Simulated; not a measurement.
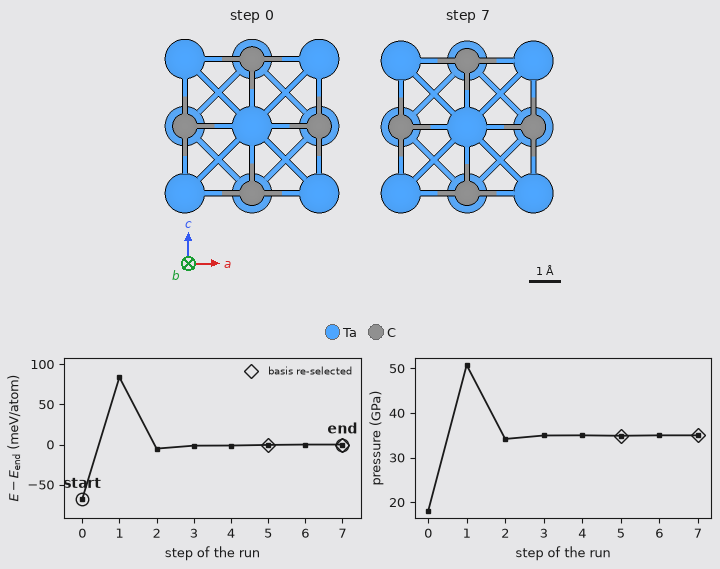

First and last geometry of a relaxation of a crystal of TaC (set up in Fm-3m), with the history of the run. Style: ball-and-stick. Shown: the conventional cell (4 times the calculation's cell), along the b axis. Lengths and directions refer to the drawn axes.

Case: relaxed at 35 GPa.

Level of theory: DFT PBE, scalar-relativistic, plane waves, PAW. Settings: plane-wave cutoff 420 eV; k-point mesh 16 × 16 × 16; occupations fermi dirac; smearing width 0.15 eV; target pressure 35 GPa; no spin polarisation; cell and atoms relaxed; force threshold 0.001 eV/Å; at most 60 steps.

> Read the history and describe the run.

It converged. Over 5 accepted moves (7 points after the start) the energy rises by 67.8 meV per atom. With the target pressure of 35 GPa, the enthalpy E + pV changes by −22.7 meV per atom. All forces vanish by symmetry, so only the cell relaxes. Pressure: 18.00 GPa at the start and 35.00 GPa at the end. At 2 points the geometry stayed and the basis and grid were re-selected for the new cell (energy shift of 0.7 meV per atom at most each time). No atom moves by more than 0.005 Å relative to the cell. The volume changes by −3.9 %, with a = b = c 4.402 → 4.344 Å (−1.3 %). Near-neighbour distances that change, for instance: Ta–Ta 3.113 → 3.072 Å, C–Ta 2.201 → 2.172 Å. The space group stays Fm-3m (No. 225). The run took 18 s on 1 thread of Intel(R) Xeon(R) Platinum 8488C (Sapphire Rapids) (shared host), peak memory 0.45 GiB.

| step | E − E(0), meV/atom | pressure, GPa | volume, Å³/atom | note |
| --- | --- | --- | --- | --- |
| 0 | 0.00 | 18.00 | 10.664 |  |
| 1 | 151.61 | 50.75 | 9.930 |  |
| 2 | 62.72 | 34.19 | 10.270 |  |
| 3 | 66.40 | 34.96 | 10.253 |  |
| 4 | 66.57 | 35.00 | 10.252 |  |
| 5 | 67.31 | 34.90 | 10.252 | same geometry, new basis |
| 6 | 67.78 | 35.00 | 10.250 |  |
| 7 | 67.78 | 35.00 | 10.250 | same geometry, new basis |
